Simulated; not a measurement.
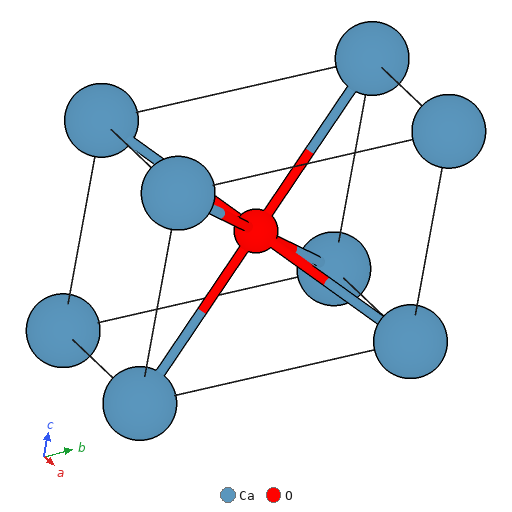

System: CaO, space group Fm-3m (No. 225). The picture shows the cell.

Structure:
```
CELL_PARAMETERS angstrom
0.00000 2.44900 2.44900
2.44900 0.00000 2.44900
2.44900 2.44900 0.00000
ATOMIC_POSITIONS crystal
Ca 0.00000 0.00000 0.00000
O 0.50000 0.50000 0.50000
```

Computed with an electronic-structure code: biaxial strain in the xy plane and strain along z of a crystal, fractional coordinates fixed, by plane-wave density functional theory with PAW datasets, free energies less that of the undisturbed cell. Level: LDA, no spin polarisation.

wave cutoff 420 eV; k mesh 8×8×8; occupations Gaussian; smearing width 0.05 eV; k shift (0, 0, 0) (mesh steps); start as given.

Predict the map of the energy change over strain zz and strain xx = yy. The grid: strain zz −0.03, −0.015, 0, 0.015, 0.03 ; strain xx = yy −0.03, −0.015, 0, 0.015, 0.03.

At the origin a neighbouring grid point lies 41 meV/atom lower, so the given structure isn't at the minimum of this landscape. The energy change is least, −63 meV/atom, at strain zz of −0.03 and strain xx = yy of −0.03, and largest, 124 meV/atom, at strain zz of 0.03 and strain xx = yy of 0.03. Near the origin the softest direction lies along strain zz, turned by about 21° so that strain xx = yy takes the opposite sign; the curvature across the valley is 4.4 times that along it.

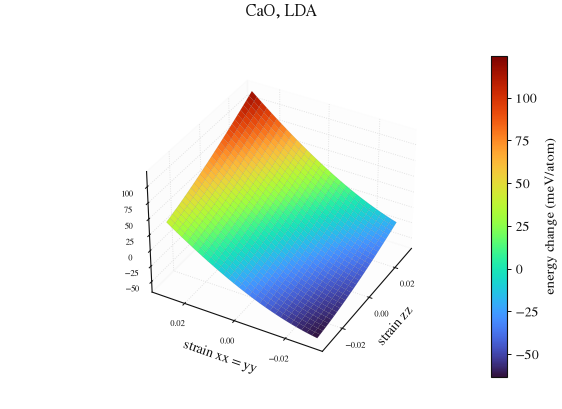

Note: reference crystal is not relaxed.

Run times: 25 of the runs behind this (LDA single point; inputs of 2 atoms) took 0.8 to 1.5 s of wall time each (median 1.3 s), on one thread (processor not recorded). Launch command: `dft run input.yaml --threads 1 --pin off --max-ram 1228MiB --backend cpu --events-out ev --progress --plain --runs-dir out`. The program was a development build.
